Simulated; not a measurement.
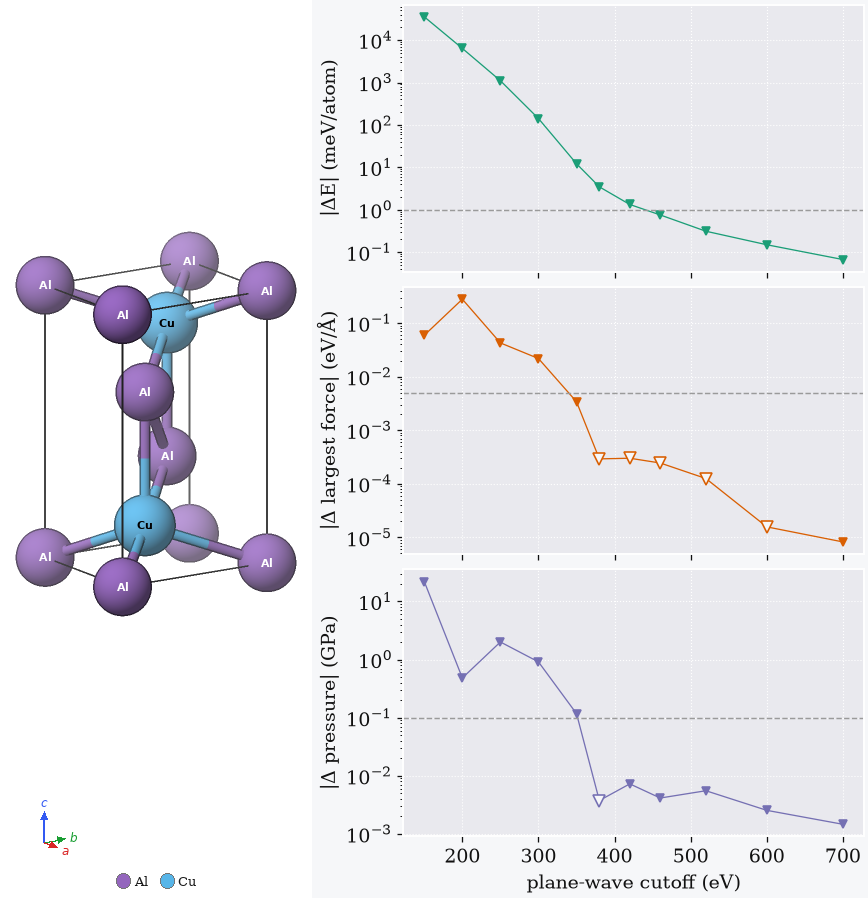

Beside the plot: the structure in its conventional cell.

Scan of the plane-wave cutoff (density cutoff scaled with it).
- system: Al₃Cu₂ (P-3m1, 5 atoms in the cell)
- method: unnamed code, DFT PBEsol, scalar-relativistic, plane waves, PAW; 12×12×8 k-mesh, Gaussian smearing of 0.1 eV
ΔE is the free energy less its value at the largest setting, 850 eV.
Dashed lines or grey bands mark the tolerance: 1 meV/atom, 0.005 eV/Å and 0.1 GPa.
On logarithmic panels, open markers lie below the reference value and filled ones above.
The pressure holds the program's Pulay correction for the finite basis; without it, low cutoffs would be much further off.
Values: 150 eV, 200 eV, 250 eV, 300 eV, 350 eV, 380 eV, 420 eV, 460 eV, 520 eV, 600 eV, 700 eV and 850 eV.

Q: From which setting is the free energy converged to 1 meV/atom?

A: The free energy is within 1 meV/atom of the largest setting's value from 460 eV on. It is off by 35000 meV/atom at 150 eV, 140 meV/atom at 300 eV and 1.3 meV/atom at 420 eV (always above it). The smaller bases give higher energies, which fall towards the limit as the basis grows.

Q: How does the largest force behave (tolerance 0.005 eV/Å)?

A: The largest force is within 0.005 eV/Å of the largest setting's value from 350 eV on. It is off by 0.059 eV/Å at 150 eV, 0.28 eV/Å at 200 eV, 0.043 eV/Å at 250 eV and 0.022 eV/Å at 300 eV.

Q: How does the pressure behave (tolerance 0.1 GPa)?

A: The pressure is within 0.1 GPa of the largest setting's value from 380 eV on. It is off by 22 GPa at 150 eV, 2 GPa at 250 eV and 0.12 GPa at 350 eV.

Time and hardware: 12 timed runs behind this (PBEsol single point; inputs of 5 atoms) needed 9.9 to 88 s of wall time each (median 20 s), on one thread of Intel Xeon at 2.5 GHz (Skylake/Cascade Lake) or Intel Xeon at 2.7 GHz. Launch command: `dft run input.yaml --threads 1 --pin off --max-ram 2560MiB --backend cpu --events-out ev --progress --plain --runs-dir out`. The hosts were shared with other jobs. The program was a development build.
